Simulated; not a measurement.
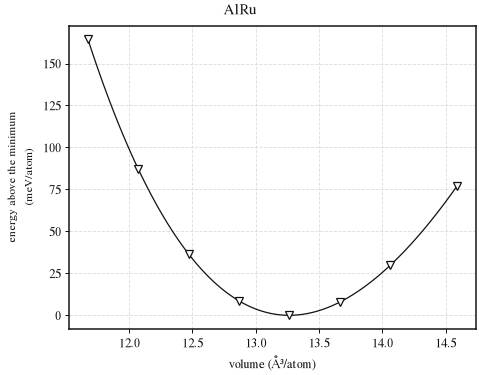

The figure shows the energy above the minimum against volume for AlRu, space group Pm-3m (No. 221).

The given structure:
```
CELL_PARAMETERS angstrom
2.98262 0.00000 0.00000
0.00000 2.98262 0.00000
0.00000 0.00000 2.98262
ATOMIC_POSITIONS crystal
Al 0.00000 0.00000 0.00000
Ru 0.50000 0.50000 0.50000
```

How it was computed, with an electronic-structure code: third-order Birch-Murnaghan fit to density functional energies at scaled volumes of the given relaxed cell, shape and atoms relaxed at each volume (as far as symmetry leaves them free); energies count from the fitted minimum; plane waves with PAW datasets, Γ-centred k mesh. Level: r2SCAN, no spin polarisation.

```json
{"setting": "wave cutoff", "value": "500 eV"}
{"setting": "k mesh", "value": "14×14×14"}
{"setting": "occupations", "value": "Gaussian"}
{"setting": "smearing width", "value": "0.1 eV"}
```

From this curve and the settings, what does the calculation give for the pressure at the same points?

The pressure falls from 37.16 GPa at volume 11.675 Å³/atom to −17.07 GPa at 14.593 Å³/atom, and changes sign near 13.27 Å³/atom.

| volume (Å³/atom) | pressure (GPa) |
| --- | --- |
| 11.675 | 37.16 |
| 12.073 | 25.50 |
| 12.471 | 15.60 |
| 12.869 | 7.17 |
| 13.267 | −0.01 |
| 13.665 | −6.12 |
| 14.063 | −11.32 |
| 14.593 | −17.07 |

Wall time of the runs with 2 atoms in the input, where recorded: r2SCAN single point (5 runs), 5.7 to 5.8 s each on one thread of Arm Neoverse V1; r2SCAN cell relaxation, 63 s on one thread of Intel Xeon at 2.5 GHz (Skylake/Cascade Lake). This isn't a like-for-like benchmark. The hosts were shared, so the times are rough. The program was a development build.
